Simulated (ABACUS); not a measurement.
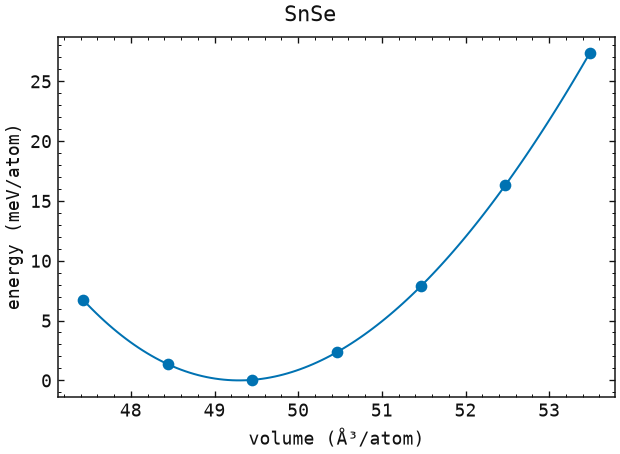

The figure shows the energy against volume for SnSe, space group P4/nmm (No. 129).

Cell as given: a = 4.285 Å, b = 4.285 Å, c = 10.991 Å, α = 90.00°, β = 90.00°, γ = 90.00°; 4 atoms.

Calculation (ABACUS 3.10.1): DFT in plane waves or numerical atomic orbitals with pseudopotentials, no spin polarisation; energies at scaled volumes of the given cell, shape and fractions fixed, counted from the fit's minimum, third-order Birch-Murnaghan fit. Level: PBEsol.

- k mesh: 6×6×3
- occupations: Fermi–Dirac
- smearing width: 0.05 eV
- potentials: PseudoDojo NC SR 0.4.1 PBEsol standard
- wave cutoff: 1184 eV
- density cutoff: 4735 eV
- program settings: basis pw

> Give the fitted equation-of-state parameters.

A third-order Birch–Murnaghan fit gives V0 = 49.30 Å³/atom, B0 = 28.5 GPa and B′ = 4.4.

Limits of the calculation: the atomic fractions, and in a volume scan the shape, are frozen while scaling, which makes layered, chain and framework solids too stiff.

Run times: 8 timed runs behind this (PBEsol equation of state; inputs of 4 atoms) took 45 s to 5.8 min of wall time each (median 52 s), on 4 MPI ranks of Intel Xeon 6975P-C (Granite Rapids). Launch command: `OMP_NUM_THREADS=1 mpirun -np 4 abacus > log`. The hosts were shared with other jobs.
